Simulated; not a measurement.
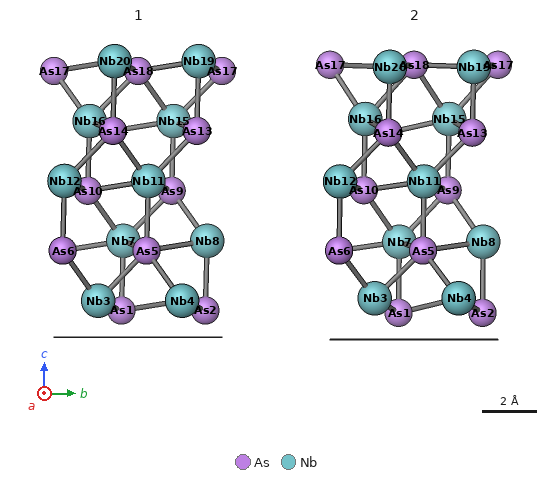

Two geometries of a slab of composition NbAs (cut from the I4_1md phase), drawn at one scale. One is the start of a relaxation, the other its converged end. A ball-and-stick model of the cell of the calculation, outlined in the plane, without the vacuum (origin shifted), seen along the a axis.

The calculation used an electronic-structure code, DFT PBEsol, scalar-relativistic, plane waves, PAW. (plane-wave cutoff 420 eV; k-point mesh 7 × 6 × 1; occupations gaussian; smearing width 0.1 eV; no spin polarisation; dipole correction; atoms relaxed in a fixed cell; force threshold 0.02 eV/Å; at most 60 steps)

### Which one is relaxed?

Structure 2 is the relaxed one. Case: (1 1 2) slab, atoms relaxed. The slab is the (1 1 2) face of NbAs. The largest moves relative to the layer's centre, 0.23 Å, are those of As17 and As18. As18 goes at 9° to the normal (+c side). Largest moves by element: As 0.23 Å, Nb 0.23 Å. The cell doesn't change. Near-neighbour distances that change, for instance: Nb15–Nb19 3.439 → 3.190 Å, Nb15–Nb20 3.370 → 3.216 Å, As13–Nb19 2.609 → 2.465 Å, Nb15–As17 2.609 → 2.731 Å. Bond angles that change, for instance: Nb15–As17–Nb20 135.0° → 122.9°, As13–Nb19–As17 82.5° → 94.5°, Nb16–As17–Nb19 135.0° → 124.2°. Over 5 geometry steps the energy falls by 0.812 eV per cell of the calculation. The largest force component goes from 1.7 to 0.0043 eV/Å. Cost: 7.7 min on 2 threads of Intel(R) Xeon(R) 6975P-C (Granite Rapids), with other jobs on the host, peak memory 2.5 GiB.
